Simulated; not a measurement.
Input file:

```
crystal:
  lattice:
    - [1.53854133, -5.0720576313, 0.0]
    - [1.53854133, 5.0720576313, 0.0]
    - [0.0, 0.0, 7.1617379317]
  atoms:
    - { symbol: Na, position: [0.24842421, 0.75157579, 0.25] }
    - { symbol: Na, position: [0.75157579, 0.24842421, 0.75] }
    - { symbol: Ir, position: [0.5, 0.5, 0.5] }
    - { symbol: Ir, position: [0.5, 0.5, 0.0] }
    - { symbol: O, position: [0.57461181, 0.42538819, 0.25] }
    - { symbol: O, position: [0.42538819, 0.57461181, 0.75] }
    - { symbol: O, position: [0.88409153, 0.11590847, 0.44041875] }
    - { symbol: O, position: [0.11590847, 0.88409153, 0.55958125] }
    - { symbol: O, position: [0.88409153, 0.11590847, 0.05958125] }
    - { symbol: O, position: [0.11590847, 0.88409153, 0.94041875] }
basis:
  ecutwfc: 420
kpoints:
  mp_grid: { grid: [12, 12, 6] }
hamiltonian:
  xc: pbesol
scf:
  occupations: { method: gaussian, width: 0.1 }
output:
  forces: true
  stress: true
  eigenvalues: true
  write_density: true
  write_potential: true
  elf: true
  volumetric_format: npy
relax:
  adjacent_minimum: "off"
  f_tol: 0.01
  max_steps: 40
```

Command:

```sh
dft run input.yaml --threads 2 --pin off --max-ram 5120MiB --backend cpu --events-out ev --progress --plain --runs-dir out
```

Below, planes, directions and counts refer to the conventional cell (a = 3.08 Å, b = 10.14 Å, c = 7.16 Å, α = 90.00°, β = 90.00°, γ = 90.00°).

The fields are those of the run's last geometry, not of the input's.

Space group Cmcm; a cell that goes back to a database of computed crystals (as listed there, or changed since), not necessarily the ambient phase; computed without spin polarisation.

All numbers below come from DFT PBEsol, scalar-relativistic, plane waves, PAW.

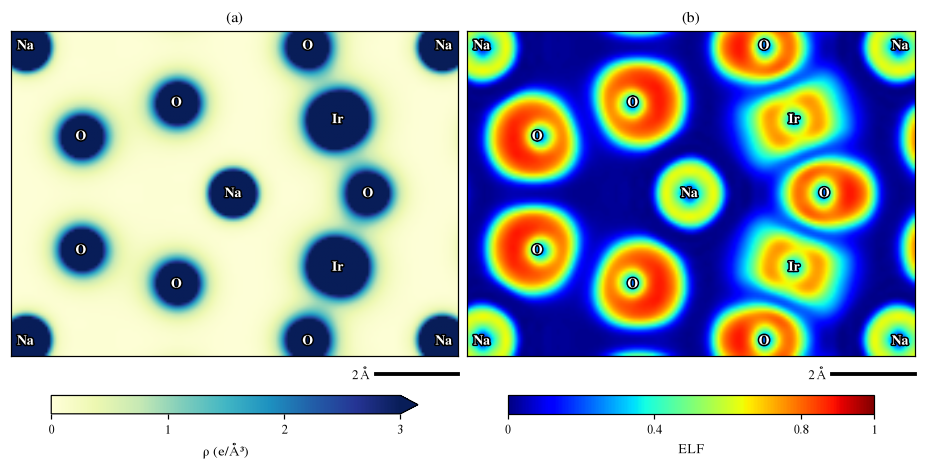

NaIrO$_{3}$. (a) valence electron density; (b) ELF on the (100) plane of the conventional cell.

> Interpret the plot.

- Atoms in the plane: Na, Ir and O.
- Ir–O (1.93 Å): the density is about 1.1 e/Å³ at the midpoint; the ELF peaks at about 0.80 in the valence shell of O, 0.6 Å from its nucleus, and is about 0.20 at the midpoint: no shared electron pair shows on this line.
- Na–O (2.59 Å): ρ at the midpoint is about 0.09 e/Å³; the ELF is about 0.05 at the midpoint: no shared electron pair shows on this line.
- Between the atoms the lowest density in this plane is 0.03 e/Å³.
- The features right at Na and Ir lie inside the PAW spheres, where the map follows smoothed inner orbitals and isn't to be read closely.

Time and hardware: the PBEsol relaxation behind this (10 atoms in its input) needed 2 min on 2 threads of Arm Neoverse V1, with a peak memory of 0.93 GiB. The host was shared, so the time is rough. The program was a development build.
